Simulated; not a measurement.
PrCo5: space group P6/mmm (No. 191), a = 5.010 Å, b = 5.010 Å, c = 3.990 Å, α = 90.00°, β = 90.00°, γ = 120.00°. Source: a calculation's input that goes back to an entry of the Crystallography Open Database (an earlier step may have relaxed or displaced it). Forms under 0.4 % of the area are left out.

Question: Which faces does the BFDH rule predict for this crystal?

Answer: The forms computed, by share of the surface:

| form | faces | d (Å) | share of area (%) |
| --- | --- | --- | --- |
| {100} | 6 | 4.339 | 68.5 |
| {001} | 2 | 3.990 | 31.5 |

The crystal is roughly equant (blocky). Widths along a, b and c stand as 1.00 : 1.00 : 0.94.

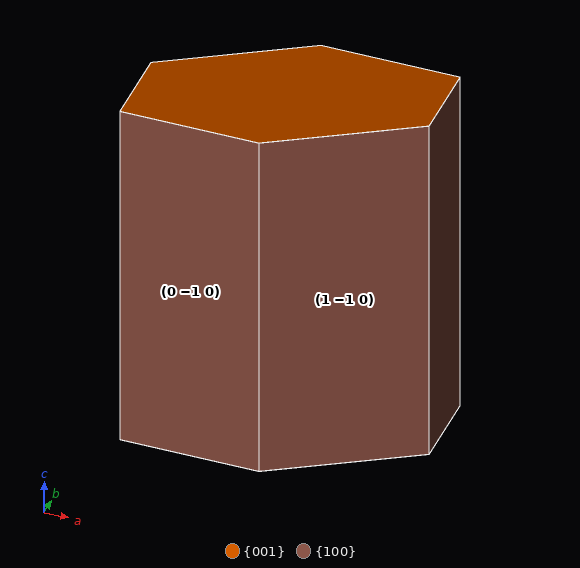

The computed shape, faces indexed. The rule is geometric and ignores bonding and growth conditions.

Time and hardware: the run behind this (6 atoms in its input) took 17 min of wall time on 2 threads (processor not recorded). The program was a development build.
